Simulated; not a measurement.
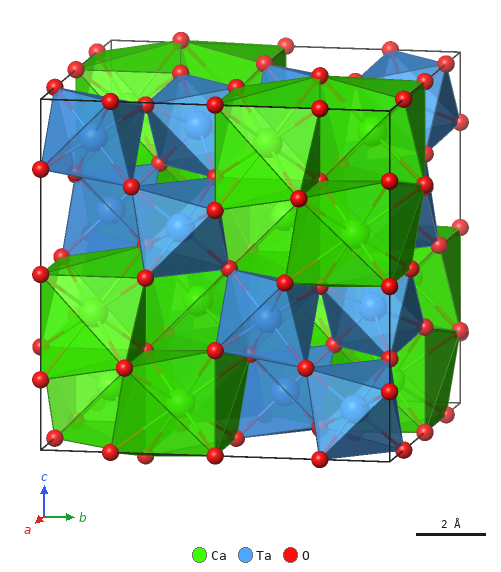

Starting structure of solid Ca2Ta2O7 (set up in Fd-3m). A polyhedral model of the conventional cell (4 times the calculation's cell), seen from a free direction. Lengths and directions refer to the drawn axes.

Level of theory: DFT, r2SCAN, plane-wave PAW, default files, scalar-relativistic.

Input file:
```yaml
crystal:
  lattice:
    - [0.0, 5.185, 5.185]
    - [5.185, 0.0, 5.185]
    - [5.185, 5.185, 0.0]
  atoms:
    - { symbol: Ca, position: [0.625, 0.625, 0.625] }
    - { symbol: Ca, position: [0.125, 0.625, 0.625] }
    - { symbol: Ca, position: [0.625, 0.625, 0.125] }
    - { symbol: Ca, position: [0.625, 0.125, 0.625] }
    - { symbol: Ta, position: [0.125, 0.125, 0.125] }
    - { symbol: Ta, position: [0.625, 0.125, 0.125] }
    - { symbol: Ta, position: [0.125, 0.125, 0.625] }
    - { symbol: Ta, position: [0.125, 0.625, 0.125] }
    - { symbol: O, position: [0.5, 0.5, 0.5] }
    - { symbol: O, position: [0.75, 0.75, 0.75] }
    - { symbol: O, position: [0.8, 0.2, 0.2] }
    - { symbol: O, position: [0.45, 0.05, 0.45] }
    - { symbol: O, position: [0.2, 0.8, 0.8] }
    - { symbol: O, position: [0.05, 0.45, 0.05] }
    - { symbol: O, position: [0.2, 0.8, 0.2] }
    - { symbol: O, position: [0.45, 0.45, 0.05] }
    - { symbol: O, position: [0.8, 0.2, 0.8] }
    - { symbol: O, position: [0.05, 0.05, 0.45] }
    - { symbol: O, position: [0.45, 0.05, 0.05] }
    - { symbol: O, position: [0.2, 0.2, 0.8] }
    - { symbol: O, position: [0.05, 0.45, 0.45] }
    - { symbol: O, position: [0.8, 0.8, 0.2] }
kpoints:
  mp_grid: { grid: [4, 4, 4] }
scf:
  occupations: { method: fermi_dirac, width: 0.01 }
hamiltonian:
  xc: r2scan
  pseudopotentials: { kind: paw }
output:
  forces: true
  stress: true
  populations: true
  efg:
    quadrupole_moments_barn: { Ca: -0.0408, Ta: 3.17, O: -0.02558 }
    contact_densities: true
relax:
  f_tol: 0.02
  max_steps: 60
```

Run as
```bash
dft run input.yaml --threads 4 --pin off --max-ram 8192MiB --backend cpu --events-out ev --progress --plain --runs-dir out
```

Where does the relaxation end?

After 2 accepted moves (3 points after the start) the energy has fallen by 0.433 eV per cell of the calculation. The largest force component goes from 1.1 to 0.0019 eV/Å. 1 step only repeated the SCF at the same geometry. The largest moves, 0.067 Å, are those of 12 atoms (O11, O12, O13, O14 and others). O17 goes along +b. Ca and Ta stay in place. The cell stays as it was. Near-neighbour distances that change, for instance: Ca1–O12 2.580 → 2.627 Å, Ta5–O11 1.991 → 1.966 Å. Among the angles between lasting bonds that change: Ta5–O20–Ta7 134.0° → 137.6°, O13–Ta8–O14 85.1° → 87.6°, O13–Ta8–O15 94.9° → 92.4°. The space group stays Fd-3m (No. 227). Cost: 78 s on 4 threads of Arm Neoverse N1 (shared host), peak memory 1.9 GiB.

Step by step:

```csv
step,"E − E(0), meV/atom","largest force component, eV/Å",note
0,0.00,1.0659,
1,-18.53,0.2607,
2,-19.67,0.0018,
3,-19.67,0.0019,"same geometry, SCF repeated"
```

The end point in the same view:

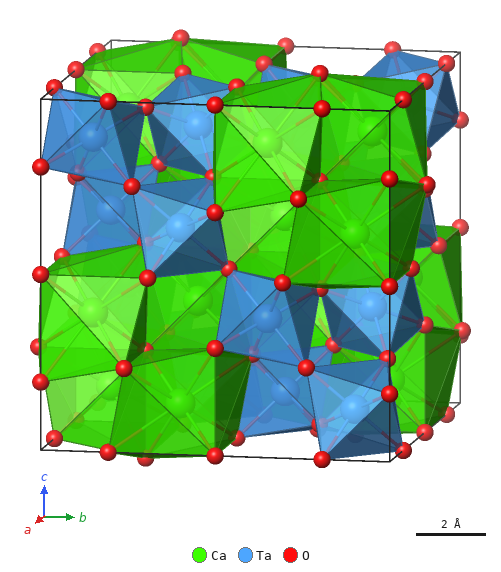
